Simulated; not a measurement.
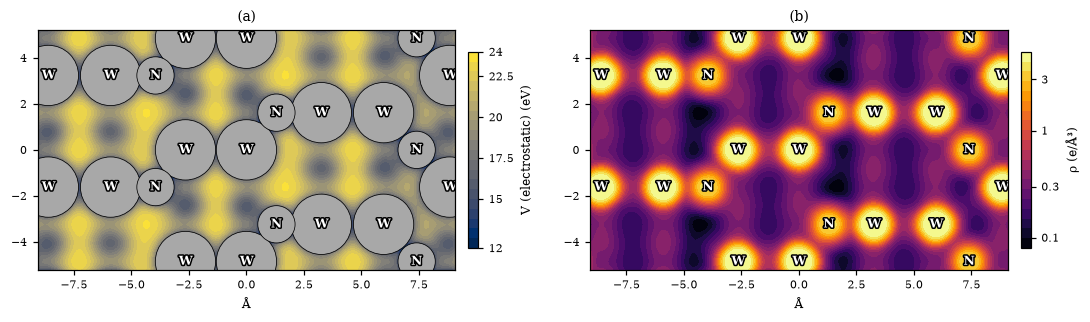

W$_{2}$N. (a) electrostatic potential energy of an electron; (b) valence electron density on the (110) plane of the conventional cell. Grey discs cover the atomic cores in the potential map.

Space group P-3m1; a cell that goes back to a database of computed crystals (as listed there, or changed since), not necessarily the ambient phase; computed without spin polarisation.

The calculation used DFT PBEsol, scalar-relativistic, plane waves, PAW.

```
W N
1.0
     2.80246    0.00000    0.00000
    -1.40123    2.42701    0.00000
     0.00000    0.00000   17.45168
W N
6 3
Direct
  0.00000 0.00000 0.07593
  0.00000 0.00000 0.92407
  0.33333 0.66667 0.26252
  0.66667 0.33333 0.73748
  0.33333 0.66667 0.41761
  0.66667 0.33333 0.58239
  0.00000 0.00000 0.50000
  0.33333 0.66667 0.15068
  0.66667 0.33333 0.84932
```

What do the fields say about this system?

Answer.
- The plane passes through W and N nuclei.
- W–N (1.95 Å): ρ at the midpoint is about 1.1 e/Å³.
- W–W (2.65 Å): ρ is about 0.59 e/Å³ halfway.
- W–N (2.08 Å): the density is about 0.8 e/Å³ at the midpoint.
- W–N (2.16 Å): ρ at the midpoint is about 0.63 e/Å³.
- W–W (2.71 Å): ρ is about 0.48 e/Å³ halfway.
- Between the atoms the lowest density in this plane is 0.08 e/Å³.
- Outside the cores the potential energy rises away from the atoms and is highest about 1.7 Å from the nearest atoms; its zero is arbitrary.

Does the calculation make it a metal, or give it a gap?

Answer. It has no gap at the Fermi level in this calculation; for some compounds with open d or f shells that is a failure of the functional, or of the magnetic order tried, and not a property.

Timing: a run of the PBEsol cell relaxation behind this (9 atoms in its input) took 69 s of wall time on 2 threads of Intel Xeon Platinum 8375C (Ice Lake), with a peak memory of 0.57 GiB. Command: `dft run input.yaml --threads 2 --pin off --max-ram 5120MiB --backend cpu --events-out ev --progress --plain --runs-dir out`. The host was shared with other jobs. The program was a development build.
